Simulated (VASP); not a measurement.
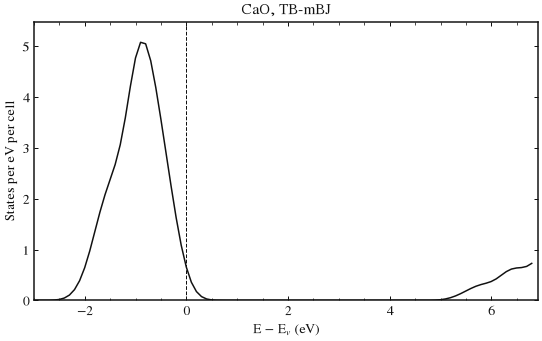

Density of states. Energies are counted from the top of the valence band. The DOS curve is built from the levels of the k mesh with Gaussians 0.55 eV wide, which also blur the band edges; ripples of that width can come from the mesh.

Structure: rocksalt CaO, space group Fm-3m, 2 atoms in the primitive cell; cubic a = 4.775 Å.

Method: TB-mBJ, VASP PAW PBE potentials, release 64 (Ca_sv, O), no spin polarisation, no spin-orbit coupling, 10×10×10 k mesh, 520 eV cutoff (VASP 6.6.1).

**Is there a gap at the Fermi level, and how wide?**

There is a gap; over the k points computed it is 5.28 eV (indirect; the smallest direct gap on the k mesh is 5.58 eV).

**Where is the tallest peak of the filled states in the window?**

Within the window shown, the tallest peak of the filled states lies 0.9 eV under the valence-band top, at about 5.1 states per eV and cell.

The PAW data sets were made with another functional. This is a model potential built to give gaps, with no total energy. The cell was derived from a database entry in an earlier step, so it needn't be the measured one.

The TB-mBJ band structure behind this (2 atoms in its input) took 2.1 min of wall time on one MPI rank of Intel Xeon 6975P-C (Granite Rapids). Launch command: `mpirun -np 1 vasp_std > vasp.out`. The host was shared, so the time is rough.
